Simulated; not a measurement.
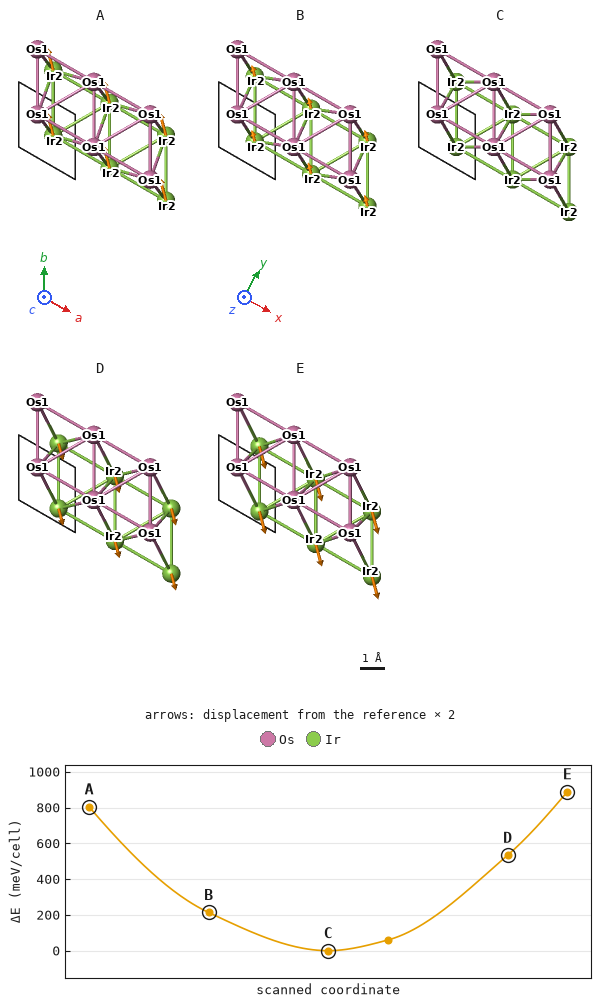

A scan of crystalline IrOs (P-6m2) along one coordinate. A ball-and-stick model of the cell of the calculation, repeated 3 × 2 × 2 with one cell outlined, seen along the c axis. Orange arrows: displacements from the reference.

Theory: DFT PBEsol, scalar-relativistic, plane waves, PAW. Set-up: plane-wave cutoff 420 eV; k-point mesh 21 × 21 × 12; occupations gaussian; smearing width 0.15 eV; no spin polarisation. Energies (free energies at the smearing named) are counted from the cell as listed in its source, which wasn't relaxed.

Which coordinate changes from frame to frame?

The whole Ir sublattice is shifted rigidly, along Cartesian [1 -1 0], all else fixed. In the frames the displacement is −0.50 Å (A), −0.25 Å (B), 0.00 Å (C), 0.375 Å (D), 0.50 Å (E). Of the computed points the lowest is at the displacement 0.00 Å, 0 meV/cell. At the ends of the scan the energy is 804 meV/cell (−0.50 Å) and 888 meV/cell (0.50 Å). A fit over the points gives a curvature at zero of about 7.1 eV/Å² per cell. The well is nearly symmetric. At the highest point the shortest interatomic distance is 2.53 Å, against 2.69 Å in the reference. The distortion takes the space group from P-6m2 to Pm.

Time and hardware: 6 of the runs behind this (PBEsol single point; inputs of 2 atoms) took 7 to 32 s of wall time each (median 24 s), on one thread (processor not recorded). The program was a development build.
